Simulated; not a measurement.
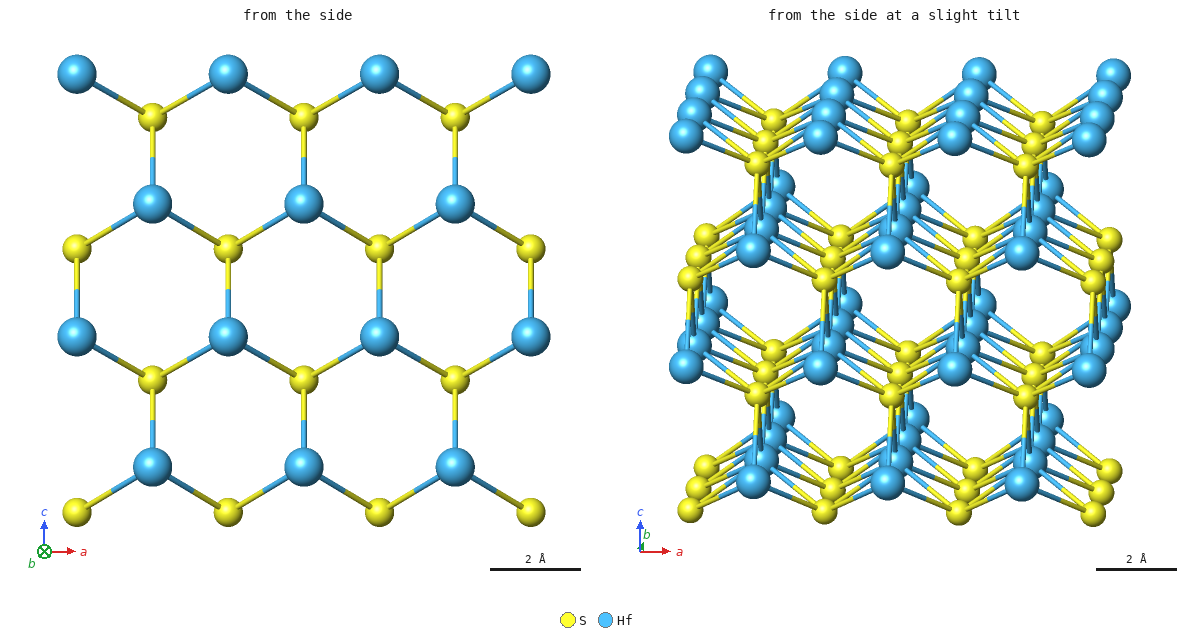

A ball-and-stick picture of a periodic slab, seen from the side and from the side at a slight tilt. The surface normal points up in side views; the vacuum is left out. 3×3 cells are drawn in the plane, with atoms at the edges repeated.

The cell holds 4 Hf, 4 S. The slab was cut from bulk HfS (P-6m2).

**What is exposed at the top and at the bottom?**

The top face ends in Hf, the bottom face in S. The faces differ, so the slab can carry a dipole.

**What is its extent along the surface normal?**

About 10 Å from the lowest to the highest atom.

**Name the atomic layers in order from the top face down.**

Eight planes: Hf / S / Hf / S / Hf / S / Hf / S.

**On which plane does the slab lie?**

(1 0 0).

The calculation used DFT PBE, scalar-relativistic, plane waves, PAW, with E_cut = 420 eV, Brillouin-zone sampling on a 10×10×1 mesh, Gaussian smearing of 0.1 eV, no spin polarisation.

**How much energy takes an electron from the Fermi level to the vacuum on each side?**

4.70 eV at the top and 4.48 eV at the bottom.

The model was built from a structure based on an entry of the Materials Project, from which, or from its relaxed cell, a slab was cut. The atoms were relaxed in a fixed cell with the program, DFT PBE, scalar-relativistic, plane waves, PAW.

Run time: the PBE relaxation behind this (8 atoms in its input) needed 10 min on one thread of AMD EPYC (Zen 3), with a peak memory of 0.88 GiB. Launch command: `dft run input.yaml --threads 1 --pin off --max-ram 2560MiB --backend cpu --events-out ev --progress --plain --runs-dir out`. The host was shared with other jobs. The program was a development build.
